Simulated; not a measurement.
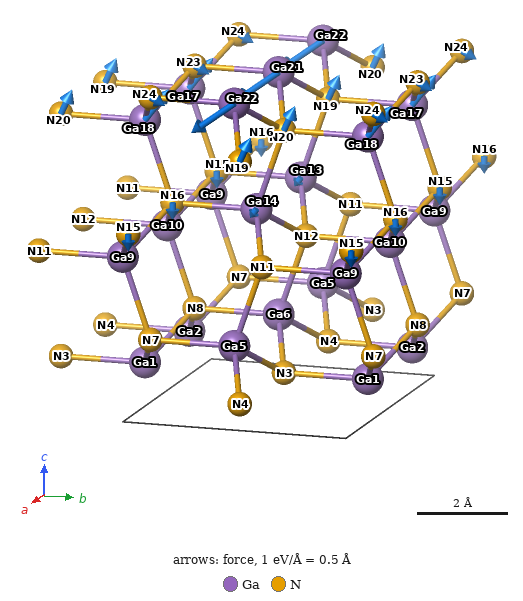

Starting geometry of a slab of composition GaN (cut from the P6_3mc phase) with the computed forces as blue arrows. The picture is a ball-and-stick view of the cell of the calculation, outlined in the plane, without the vacuum (origin shifted), seen slightly off an axis.

Case: clean slab, lower planes held. The slab is the (1 0 0) face of GaN. 12 atoms are held fixed.

Level of theory: DFT PBE+D3(BJ), scalar-relativistic, plane waves, PAW.

Input
```yaml
crystal:
  lattice:
    - [6.3931260417, 0.0, 0.0]
    - [0.0, 5.2085710379, 0.0]
    - [0.0, 0.0, 22.459377822]
  atoms:
    - { symbol: Ga, position: [0.5, 0.000811033, 0.3561986473] }
    - { symbol: Ga, position: [0.0, 0.000811033, 0.3561986473] }
    - { symbol: "N", position: [0.5, 0.624188967, 0.3561986473] }
    - { symbol: "N", position: [0.0, 0.624188967, 0.3561986473] }
    - { symbol: Ga, position: [0.75, 0.500811033, 0.3972847481] }
    - { symbol: Ga, position: [0.25, 0.500811033, 0.3972847481] }
    - { symbol: "N", position: [0.75, 0.124188967, 0.3972847481] }
    - { symbol: "N", position: [0.25, 0.124188967, 0.3972847481] }
    - { symbol: Ga, position: [0.75, 0.000811033, 0.4794569496] }
    - { symbol: Ga, position: [0.25, 0.000811033, 0.4794569496] }
    - { symbol: "N", position: [0.75, 0.624188967, 0.4794569496] }
    - { symbol: "N", position: [0.25, 0.624188967, 0.4794569496] }
    - { symbol: Ga, position: [0.0, 0.500811033, 0.5205430504] }
    - { symbol: Ga, position: [0.5, 0.500811033, 0.5205430504] }
    - { symbol: "N", position: [0.0, 0.124188967, 0.5205430504] }
    - { symbol: "N", position: [0.5, 0.124188967, 0.5205430504] }
    - { symbol: Ga, position: [0.0, 0.000811033, 0.6027152519] }
    - { symbol: Ga, position: [0.5, 0.000811033, 0.6027152519] }
    - { symbol: "N", position: [0.0, 0.624188967, 0.6027152519] }
    - { symbol: "N", position: [0.5, 0.624188967, 0.6027152519] }
    - { symbol: Ga, position: [0.25, 0.500811033, 0.6438013527] }
    - { symbol: Ga, position: [0.75, 0.500811033, 0.6438013527] }
    - { symbol: "N", position: [0.25, 0.124188967, 0.6438013527] }
    - { symbol: "N", position: [0.75, 0.124188967, 0.6438013527] }
basis:
  ecutwfc: 420
kpoints:
  mp_grid: { grid: [3, 3, 1] }
hamiltonian:
  xc: pbe
  dispersion: d3bj
scf:
  occupations: { method: gaussian, width: 0.05 }
output:
  forces: true
  eigenvalues: true
  write_density: true
  write_potential: true
  elf: true
  volumetric_format: npy
relax:
  adjacent_minimum: "off"
  f_tol: 0.03
  max_steps: 70
  constraints: [{ sites: [0, 1, 2, 3, 4, 5, 6, 7, 8, 9, 10, 11] }]
efield:
  axis: 3
  dipole_correction: true
  ramp_width: 0.04
```

Run as
```bash
dft run input.yaml --threads 4 --pin off --max-ram 10240MiB --backend cpu --events-out ev --progress --plain --runs-dir out
```

Q: Is this structure relaxed? If not, where do the atoms go?

A: It isn't relaxed: the largest force vector, on Ga atoms, is 2.50 eV/Å. The final displacements follow the starting forces only in part (cosine between the two patterns 0.80). Over 5 geometry steps the energy falls by 1.006 eV per cell of the calculation. Largest force component left free by the constraints: 2 eV/Å at the start, 0.0087 eV/Å at the end. The largest moves, 0.32 Å, are those of Ga21 and Ga22. Ga21 goes at 30° to the normal (−c side). By element the largest moves are Ga 0.32 Å, N 0.03 Å. The lattice vectors keep their values. Among the contacts that change: Ga21–N23 1.962 → 1.825 Å, N15–Ga17 1.954 → 2.050 Å, Ga13–N19 1.954 → 2.035 Å, Ga17–N23 1.954 → 1.898 Å. Among the angles between lasting bonds that change: Ga13–N19–Ga21 109.7° → 99.5°, N19–Ga21–N23 109.2° → 118.5°, Ga17–N19–Ga21 109.2° → 115.1°. Cost: 2 min on 4 threads of Intel(R) Xeon(R) Processor @ 2.70GHz, with other jobs on the host, peak memory 1.9 GiB.
